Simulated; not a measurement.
Read the following structure.

```
CELL_PARAMETERS angstrom
3.25124 0.00000 0.00000
0.00000 4.82719 0.00000
-2.81854 0.00000 4.80776
ATOMIC_POSITIONS crystal
Sn 0.00000 0.50000 0.50000
Sn 0.00000 0.00000 0.00000
O 0.31126 0.18807 0.80046
O 0.68874 0.81193 0.19954
O 0.68874 0.68807 0.69954
O 0.31126 0.31193 0.30046
```

Characterise the structure given above.

This is SnO$_{2}$. It belongs to space group P2_1/c (No. 14) and has a primitive monoclinic lattice. Atoms per cell: 6 (2 Sn, 4 O). Each Sn has six O in a distorted octahedral arrangement at 2.06 to 2.13 Å. O bonds to three Sn at 2.06 to 2.13 Å. The bonds build a three-dimensional framework.

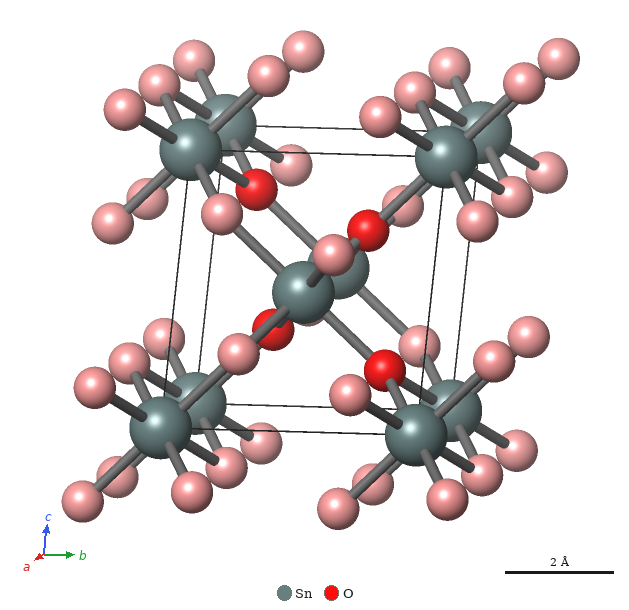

Crystal structure, ball-and-stick style, seen slightly off an axis. The lines enclose the conventional unit cell; boundary atoms appear with their images. Neighbours across the faces are drawn wherever a bond reaches them, in fainter colours. Colours: tin teal, oxygen red.

Starting structure: a structure listed in the Materials Project. Later steps of the study changed the cell or its atoms. It went into a calculation with the program.

Time and hardware: the run behind this (6 atoms in its input, 2 SCF iterations) took 6.9 s on one thread of AMD EPYC 9R45 (Zen 5), with a peak memory of 0.51 GiB. Command: `dft run input.yaml --threads 1 --pin off --max-ram 2560MiB --backend cpu --events-out ev --progress --plain --runs-dir out`. The host was shared with other jobs. The program was a development build.
